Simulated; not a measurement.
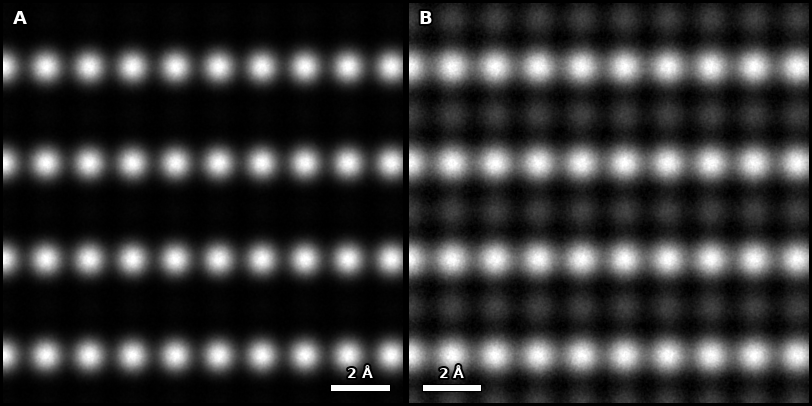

Two simulated images of the same area of B2W (P6/mmm, No. 191) along [210], with a probe of 0.85 Å. One is incoherent Z contrast (Z^1.7 per atom), the other the projected potential of neutral atoms blurred by the probe (iDPC-like, thin sample). Brightness is counted from the darkest point of the image. Shot noise was added. Atomic positions: a calculation's input that goes back to an entry of the Crystallography Open Database (an earlier step may have relaxed or displaced it).

Q: Which panel is which, and how can one tell?

A is the Z-contrast image and B the potential image. The columns of 2 B per repeat reach about 2 % of the brightest peak (1 W) in A but about 24 % in B, mainly since the potential grows much more slowly with atomic number. The B columns show clearly in B alone.

Run time: the PBE single point behind this (3 atoms in its input) took 45 s on one thread of Arm Neoverse V1, with a peak memory of 0.44 GiB. The host was shared with other jobs. The program was a development build.
